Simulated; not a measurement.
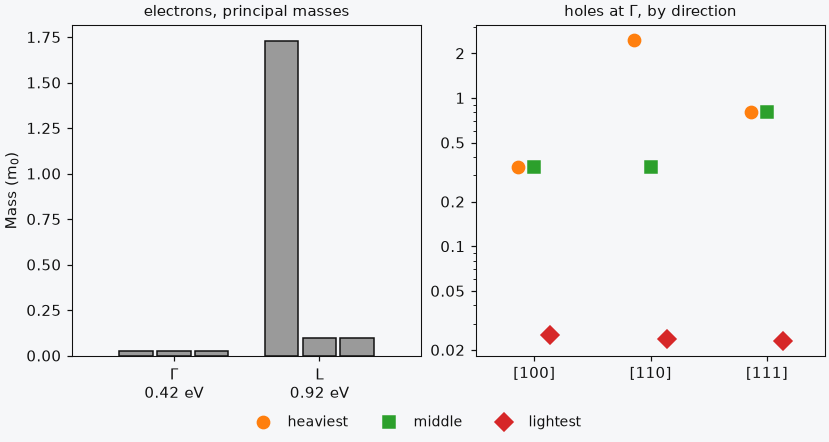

Effective masses at the band extrema of zincblende GaAs, space group F-43m, 2 atoms in the primitive cell, in a cell relaxed beforehand (cubic a = 5.658 Å), in units of the free-electron mass, from finite differences of the levels. Left, the three principal masses of each conduction valley, with its energy above the valence top; right, the masses of the bands that meet at the valence top.

Method: PBEsol, built-in PAW set, no spin polarisation, no spin-orbit coupling, 8×8×8 k mesh, 420 eV cutoff.

What are the masses of the lowest valley?

Answer. It lies at Γ, 0.42 eV above the valence top, and is isotropic with m* = 0.0251.

How do the hole masses depend on direction?

Answer. Along [100] 0.341, 0.341 and 0.025; along [110] 2.45, 0.341 and 0.0236; along [111] 0.801, 0.801 and 0.0231.

| valley | energy (eV) | valleys | m1 | m2 | m3 |
| --- | --- | --- | --- | --- | --- |
| Γ | 0.42 | 1 | 0.0251 | 0.0251 | 0.0251 |
| L | 0.92 | 4 | 1.73 | 0.099 | 0.099 |

Spin-orbit coupling is left out, which matters for As. The PAW data sets were made with another functional. LDA, GGA and most meta-GGA functionals understate gaps. Without spin-orbit coupling the bands that meet at the top aren't the heavy and light holes of experiment. An understated gap makes light masses too light.

Run time: the run behind this (2 atoms in its input) needed 5.4 s of wall time on one thread of Arm Neoverse V1, with a peak memory of 0.27 GiB. Command: `dft run input.yaml --threads 1 --pin off --max-ram 3072MiB --backend cpu --events-out ev --progress --plain --runs-dir out`. The host was shared, and the program was a development build.
